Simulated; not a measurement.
Geometry relaxation of Pt5Se12 (part 3 of 3)

Pt5Se12 (slab, 17 atoms in the cell); DFT PBEsol, scalar-relativistic, plane waves, PAW, no spin polarisation; cutoff 420 eV, 9×5×1 k-mesh, Gaussian smearing of 0.1 eV. The structure derives from an entry of the Crystallography Open Database. It belongs to a series of runs on one base structure; here: (0 1 2) slab, atoms relaxed.

Geometry of the input (Å; fractional positions):
```
3.7607  0.0000  0.0000
0.0000  8.1290  0.0000
0.0000  0.0000  25.9582
Se 0.5000  0.2003  0.2889
Se 0.0000  0.4786  0.3358
Pt 0.5000  0.6790  0.3499
Se 0.0000  0.8793  0.3640
Se 0.5000  0.1576  0.4108
Pt 0.0000  0.3579  0.4249
Se 0.5000  0.5582  0.4391
Se 0.0000  0.8366  0.4859
Pt 0.5000  0.0369  0.5000
Se 0.0000  0.2372  0.5141
Se 0.5000  0.5155  0.5609
Pt 0.0000  0.7158  0.5751
Se 0.5000  0.9162  0.5892
Se 0.0000  0.1945  0.6360
Pt 0.5000  0.3948  0.6501
Se 0.0000  0.5951  0.6642
Se 0.5000  0.8734  0.7111
```

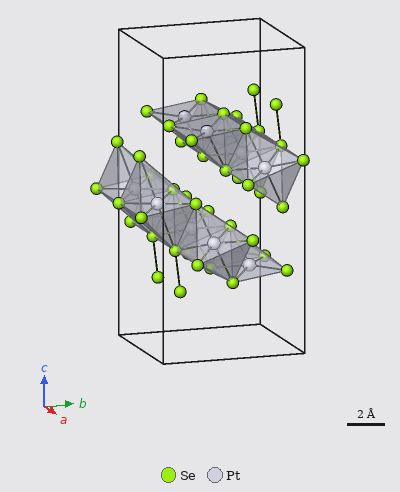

Fig. 1: The geometry at step 5 of the log (polyhedral view of the 2 × 1 repeat of the cell, with the vacuum cut short, seen slightly off an axis; polyhedra are completed across the faces of the cell).

What the program printed, continued
```
  k-point 2: bands = ["-96.6736", "-96.6736", "-96.1022", "-96.1022", "-95.6817", "-50.8935", "-50.8935", "-50.8858", "-50.8858", "-50.8052", "-50.8052", "-50.4219", "-50.4219", "-50.3797", "-50.3797", "-50.1135", "-50.1135", "-50.1083", "-50.0129", "-49.5642", "-46.3251", "-46.3250", "-46.2911", "-46.2911", "-46.2824", "-46.2824", "-46.1944", "-46.1944", "-46.1931", "-46.1931", "-46.1651", "-46.1632", "-46.1448", "-46.1444", "-46.1439", "-46.1423", "-46.0941", "-46.0939", "-46.0918", "-46.0917",
      "-45.8116", "-45.8116", "-45.8021", "-45.8021", "-45.7941", "-45.7941", "-45.7602", "-45.7602", "-45.7582", "-45.7582", "-45.6469", "-45.6464", "-45.6382", "-45.6362", "-45.6324", "-45.6298", "-45.6008", "-45.5984", "-45.5981", "-45.5967", "-45.3192", "-45.3192", "-45.3159", "-45.3159", "-45.2838", "-45.2838", "-45.2677", "-45.2677", "-45.2647", "-45.2647", "-45.1692", "-45.1692", "-45.1259", "-45.1259", "-45.1169", "-45.1169", "-44.9934", "-44.9934", "-44.9930", "-44.9930",
      "-12.8243", "-12.7405", "-11.9877", "-11.8671", "-11.5903", "-11.3474", "-10.9744", "-10.4415", "-10.1702", "-10.1354", "-9.1622", "-9.0811", "-4.5559", "-4.2294", "-3.7067", "-3.4830", "-3.3601", "-3.3462", "-3.2858", "-3.2147", "-3.0757", "-3.0435", "-3.0250", "-2.9887", "-2.9448", "-2.5367", "-2.4201", "-2.1044", "-1.3995", "-1.3575", "-1.1774", "-1.1062", "-1.0128", "-0.9411", "-0.7378", "-0.6965", "-0.6882", "-0.6512", "-0.3963", "-0.2811",
      "-0.1367", "-0.0890", "-0.0585", "0.0559", "0.1234", "0.3873", "0.6858", "0.7211", "0.8432", "1.0044", "1.0851", "1.2517", "1.2591", "1.4290", "1.6289", "1.6862", "1.8238", "1.9409", "2.1468", "2.1754", "2.2596", "2.4814", "3.0652", "3.2767", "3.9425", "4.1525", "4.1552", "4.5291", "4.6888", "5.0838", "5.2085", "5.2612", "5.3745", "6.9839", "7.1279", "7.3889", "7.4284", "7.5555", "7.6954", "7.7551",
      "7.8907", "8.0156", "8.0977", "8.1477", "8.3116", "8.5153", "8.7181", "8.8541", "8.9059", "9.2417"]
  k-point 14: bands = ["-96.6735", "-96.6735", "-96.1021", "-96.1021", "-95.6816", "-50.8931", "-50.8931", "-50.8915", "-50.8915", "-50.8050", "-50.8050", "-50.4276", "-50.4276", "-50.3795", "-50.3795", "-50.1141", "-50.1132", "-50.1132", "-50.0128", "-49.5638", "-46.3250", "-46.3249", "-46.2912", "-46.2912", "-46.2823", "-46.2823", "-46.1947", "-46.1947", "-46.1927", "-46.1927", "-46.1649", "-46.1630", "-46.1449", "-46.1443", "-46.1440", "-46.1423", "-46.0946", "-46.0944", "-46.0914", "-46.0914",
      "-45.8113", "-45.8113", "-45.8021", "-45.8021", "-45.7945", "-45.7945", "-45.7600", "-45.7600", "-45.7583", "-45.7583", "-45.6471", "-45.6462", "-45.6385", "-45.6366", "-45.6313", "-45.6301", "-45.6012", "-45.5989", "-45.5978", "-45.5971", "-45.3205", "-45.3205", "-45.3157", "-45.3157", "-45.2838", "-45.2838", "-45.2677", "-45.2677", "-45.2644", "-45.2644", "-45.1691", "-45.1691", "-45.1261", "-45.1261", "-45.1169", "-45.1169", "-44.9932", "-44.9932", "-44.9930", "-44.9930",
      "-12.1122", "-12.0948", "-11.4922", "-11.0491", "-10.9981", "-10.9550", "-10.7887", "-10.6791", "-10.2676", "-10.2476", "-9.0186", "-8.9826", "-4.3501", "-4.2822", "-4.1672", "-4.0927", "-3.9183", "-3.3884", "-3.2443", "-3.1356", "-3.0678", "-3.0051", "-2.6825", "-2.5883", "-2.4470", "-2.2935", "-2.1191", "-2.0162", "-1.8422", "-1.7944", "-1.6627", "-1.4928", "-1.3890", "-1.3062", "-1.2041", "-0.9875", "-0.9471", "-0.8803", "-0.5810", "-0.5250",
      "-0.4625", "-0.4250", "-0.3759", "-0.3468", "-0.2040", "-0.1666", "-0.0918", "0.0153", "0.0792", "0.1403", "0.2515", "0.3130", "0.4771", "0.5659", "0.8811", "0.8982", "1.1015", "1.1730", "1.5181", "1.5340", "2.1080", "2.2149", "2.3516", "3.2692", "3.7234", "3.8928", "4.0510", "4.2354", "4.4238", "4.8910", "5.0548", "5.0589", "5.5269", "7.2517", "7.4767", "7.7505", "7.9010", "7.9828", "8.3282", "8.4591",
      "8.5787", "8.8016", "9.0347", "9.1523", "9.4225", "9.6848", "9.8097", "9.9359", "10.0000", "10.1632"]
--- Relaxed structure (8 steps of the walk, 8 accepted, 0 SCFs on fresh bases) ---
  F+E_penalty+E_count = -127011.84408590 eV   max|allowed force component| = 1.212e-2 eV/Å
  atoms:
    - { symbol: Se, position: [0.5, 0.20726896704307823, 0.3076215434473627] }
    - { symbol: Se, position: [0.0, 0.4923442934261641, 0.33605426317835096] }
    - { symbol: Pt, position: [0.5, 0.6885788674426115, 0.3551090451894734] }
    - { symbol: Se, position: [0.0, 0.8765872461688134, 0.3536391414790347] }
    - { symbol: Se, position: [0.5, 0.16933949297473136, 0.39702926406215344] }
    - { symbol: Pt, position: [0.0, 0.3606617395847837, 0.4230215297132391] }
    - { symbol: Se, position: [0.5, 0.5552516293203335, 0.44172360303445213] }
    - { symbol: Se, position: [0.0, 0.8434748372496158, 0.4900499492286475] }
    - { symbol: Pt, position: [0.5, 0.036882358206977, 0.50000005899042] }
    - { symbol: Se, position: [0.0, 0.23028991300319251, 0.5099501169577707] }
    - { symbol: Se, position: [0.5, 0.518512862120594, 0.5582763358913925] }
    - { symbol: Pt, position: [0.0, 0.7131027054224538, 0.5769784800945864] }
    - { symbol: Se, position: [0.5, 0.9044248084449, 0.6029708115676621] }
    - { symbol: Se, position: [0.0, 0.19717707462885747, 0.6463607757564629] }
    - { symbol: Pt, position: [0.5, 0.3851854335115035, 0.6448908679174739] }
    - { symbol: Se, position: [0.0, 0.5814199213190121, 0.6639457128392079] }
    - { symbol: Se, position: [0.5, 0.8664950013323787, 0.6923785006523101] }
```

Trajectory as extended XYZ (Å, eV, eV/Å), 6 of the 8 frames kept, from step=1 to step=8
```
17
Lattice="3.7607 0.0000 0.0000 0.0000 8.1290 0.0000 0.0000 0.0000 25.9582" Properties=species:S:1:pos:R:3:forces:R:3 step=1 energy=-127009.93137
Se    1.8804    1.6284    7.5000    0.0000   0.2597   0.9347
Se    0.0000    3.8909    8.7158    0.0000  -0.2624  -0.4588
Pt    1.8804    5.5193    9.0821    0.0000   0.4652   0.7649
Se    0.0000    7.1476    9.4485    0.0000  -0.6225  -0.6013
Se    1.8804    1.2812   10.6643    0.0000   0.2200  -0.7760
Pt    0.0000    2.9095   11.0306    0.0000   0.1204   0.0717
Se    1.8804    4.5379   11.3970    0.0000  -0.2152   0.1035
Se    0.0000    6.8005   12.6127    0.0000   0.2257  -0.0538
Pt    1.8804    0.2998   12.9791    0.0000   0.0000   0.0000
Se    0.0000    1.9282   13.3454    0.0000  -0.2257   0.0538
Se    1.8804    4.1907   14.5612    0.0000   0.2152  -0.1035
Pt    0.0000    5.8191   14.9276    0.0000  -0.1204  -0.0717
Se    1.8804    7.4475   15.2939    0.0000  -0.2200   0.7760
Se    0.0000    1.5810   16.5097    0.0000   0.6225   0.6013
Pt    1.8804    3.2094   16.8761    0.0000  -0.4652  -0.7649
Se    0.0000    4.8377   17.2424    0.0000   0.2624   0.4588
Se    1.8804    7.1003   18.4582    0.0000  -0.2597  -0.9347
17
Lattice="3.7607 0.0000 0.0000 0.0000 8.1290 0.0000 0.0000 0.0000 25.9582" Properties=species:S:1:pos:R:3:forces:R:3 step=2 energy=-127010.64352
Se    1.8804    1.6732    7.6896    0.0000   0.0668   0.9834
Se    0.0000    3.8810    8.7045    0.0000  -0.2264   0.1005
Pt    1.8804    5.4906    9.1986    0.0000   0.2570   0.0468
Se    0.0000    7.0623    9.3371    0.0000  -0.1518  -0.1154
Se    1.8804    1.2963   10.6145    0.0000   0.1769  -0.9703
Pt    0.0000    2.9060   11.0425    0.0000  -0.0959   0.0939
Se    1.8804    4.4897   11.4843    0.0000  -0.0119  -0.1417
Se    0.0000    6.8298   12.5996    0.0000   0.0847   0.1017
Pt    1.8804    0.2998   12.9791    0.0000  -0.0001   0.0001
Se    0.0000    1.8989   13.3586    0.0000  -0.0846  -0.1017
Se    1.8804    4.2389   14.4738    0.0000   0.0118   0.1417
Pt    0.0000    5.8226   14.9157    0.0000   0.0960  -0.0941
Se    1.8804    7.4323   15.3437    0.0000  -0.1770   0.9703
Se    0.0000    1.6664   16.6211    0.0000   0.1518   0.1154
Pt    1.8804    3.2380   16.7596    0.0000  -0.2570  -0.0468
Se    0.0000    4.8476   17.2537    0.0000   0.2264  -0.1005
Se    1.8804    7.0554   18.2686    0.0000  -0.0668  -0.9834
17
Lattice="3.7607 0.0000 0.0000 0.0000 8.1290 0.0000 0.0000 0.0000 25.9582" Properties=species:S:1:pos:R:3:forces:R:3 step=4 energy=-127011.77826
Se    1.8804    1.6576    8.0785    0.0000  -0.1111  -0.2389
Se    0.0000    3.8816    8.7330    0.0000   0.2702   0.0810
Pt    1.8804    5.5150    9.2456    0.0000  -0.0102  -0.1454
Se    0.0000    7.0435    9.2568    0.0000   0.0076  -0.0373
Se    1.8804    1.3204   10.3978    0.0000  -0.0158  -0.0403
Pt    0.0000    2.8850   11.0199    0.0000  -0.0816   0.2702
Se    1.8804    4.4647   11.4760    0.0000   0.0022   0.0069
Se    0.0000    6.8542   12.6335    0.0000   0.0329   0.2472
Pt    1.8804    0.2998   12.9791    0.0000   0.0000   0.0000
Se    0.0000    1.8744   13.3247    0.0000  -0.0329  -0.2472
Se    1.8804    4.2640   14.4822    0.0000  -0.0022  -0.0070
Pt    0.0000    5.8436   14.9383    0.0000   0.0816  -0.2701
Se    1.8804    7.4082   15.5604    0.0000   0.0158   0.0403
Se    0.0000    1.6851   16.7014    0.0000  -0.0076   0.0373
Pt    1.8804    3.2137   16.7126    0.0000   0.0102   0.1454
Se    0.0000    4.8471   17.2252    0.0000  -0.2702  -0.0810
Se    1.8804    7.0710   17.8797    0.0000   0.1111   0.2389
17
Lattice="3.7607 0.0000 0.0000 0.0000 8.1290 0.0000 0.0000 0.0000 25.9582" Properties=species:S:1:pos:R:3:forces:R:3 step=5 energy=-127011.80974
Se    1.8804    1.6135    7.9550    0.0000   0.0946   0.0498
Se    0.0000    3.9889    8.6994    0.0000  -0.1309   0.1269
Pt    1.8804    5.5876    9.1745    0.0000  -0.1814   0.1094
Se    0.0000    7.1067    9.1558    0.0000   0.0692  -0.0475
Se    1.8804    1.3258   10.2749    0.0000   0.1921   0.1621
Pt    0.0000    2.9036   10.9792    0.0000   0.0275  -0.3920
Se    1.8804    4.4985   11.4226    0.0000  -0.0553   0.1349
Se    0.0000    6.8589   12.7114    0.0000  -0.0169   0.0580
Pt    1.8804    0.2998   12.9791    0.0000  -0.0001   0.0000
Se    0.0000    1.8698   13.2468    0.0000   0.0169  -0.0580
Se    1.8804    4.2301   14.5356    0.0000   0.0553  -0.1348
Pt    0.0000    5.8251   14.9790    0.0000  -0.0274   0.3919
Se    1.8804    7.4028   15.6833    0.0000  -0.1922  -0.1621
Se    0.0000    1.6220   16.8023    0.0000  -0.0692   0.0475
Pt    1.8804    3.1411   16.7837    0.0000   0.1814  -0.1094
Se    0.0000    4.7398   17.2588    0.0000   0.1310  -0.1270
Se    1.8804    7.1151   18.0032    0.0000  -0.0946  -0.0498
17
Lattice="3.7607 0.0000 0.0000 0.0000 8.1290 0.0000 0.0000 0.0000 25.9582" Properties=species:S:1:pos:R:3:forces:R:3 step=7 energy=-127011.84349
Se    1.8804    1.6779    7.9911    0.0000   0.0081  -0.0343
Se    0.0000    3.9962    8.7217    0.0000   0.0153  -0.0037
Pt    1.8804    5.5929    9.2149    0.0000   0.0089   0.0068
Se    0.0000    7.1222    9.1819    0.0000  -0.0101  -0.0111
Se    1.8804    1.3717   10.3109    0.0000   0.0071   0.0100
Pt    0.0000    2.9297   10.9795    0.0000  -0.0044   0.0307
Se    1.8804    4.5129   11.4634    0.0000  -0.0208   0.0017
Se    0.0000    6.8554   12.7201    0.0000   0.0112   0.0045
Pt    1.8804    0.2998   12.9791    0.0000   0.0000   0.0000
Se    0.0000    1.8733   13.2381    0.0000  -0.0112  -0.0045
Se    1.8804    4.2157   14.4948    0.0000   0.0208  -0.0017
Pt    0.0000    5.7989   14.9787    0.0000   0.0044  -0.0307
Se    1.8804    7.3569   15.6473    0.0000  -0.0071  -0.0100
Se    0.0000    1.6064   16.7763    0.0000   0.0101   0.0111
Pt    1.8804    3.1357   16.7433    0.0000  -0.0089  -0.0068
Se    0.0000    4.7325   17.2365    0.0000  -0.0153   0.0037
Se    1.8804    7.0507   17.9671    0.0000  -0.0081   0.0343
17
Lattice="3.7607 0.0000 0.0000 0.0000 8.1290 0.0000 0.0000 0.0000 25.9582" Properties=species:S:1:pos:R:3:forces:R:3 step=8 energy=-127011.84409
Se    1.8804    1.6849    7.9853    0.0000   0.0092  -0.0072
Se    0.0000    4.0023    8.7234    0.0000   0.0072   0.0058
Pt    1.8804    5.5975    9.2180    0.0000   0.0077   0.0039
Se    0.0000    7.1258    9.1798    0.0000  -0.0058  -0.0063
Se    1.8804    1.3766   10.3062    0.0000  -0.0023   0.0031
Pt    0.0000    2.9318   10.9809    0.0000  -0.0031   0.0005
Se    1.8804    4.5137   11.4663    0.0000  -0.0121   0.0023
Se    0.0000    6.8566   12.7208    0.0000   0.0046   0.0017
Pt    1.8804    0.2998   12.9791    0.0000   0.0000   0.0000
Se    0.0000    1.8720   13.2374    0.0000  -0.0046  -0.0017
Se    1.8804    4.2150   14.4918    0.0000   0.0121  -0.0023
Pt    0.0000    5.7968   14.9773    0.0000   0.0031  -0.0005
Se    1.8804    7.3521   15.6520    0.0000   0.0023  -0.0031
Se    0.0000    1.6029   16.7784    0.0000   0.0058   0.0063
Pt    1.8804    3.1312   16.7402    0.0000  -0.0077  -0.0039
Se    0.0000    4.7264   17.2348    0.0000  -0.0072  -0.0058
Se    1.8804    7.0438   17.9729    0.0000  -0.0092   0.0072
```

Results in brief

| quantity | value |
| --- | --- |
| outcome | converged |
| electrons treated | 282 |
| free energy | −127011.8441 eV |
| work function, top face | 5.20 eV |
| work function, bottom face | 5.20 eV |
| Fermi energy | 2.389 eV |
| gap on the k-point mesh | none (metallic) |
| final volume | 793.57 Å³ |
| work function (upper face) | 5.20 eV |
| largest force (length of the vector) at the end | 0.012 eV/Å |
| hardware | 4 threads of Arm Neoverse V1, 24 GiB of memory available, shared host |
| wall time | 13 min (CPU time 53 min) |
| peak memory | 3.5 GiB |

Notes

Warnings of the run: the exchange-correlation potential is rough where the density is thin. Spin–orbit coupling is left out, which matters for Pt.
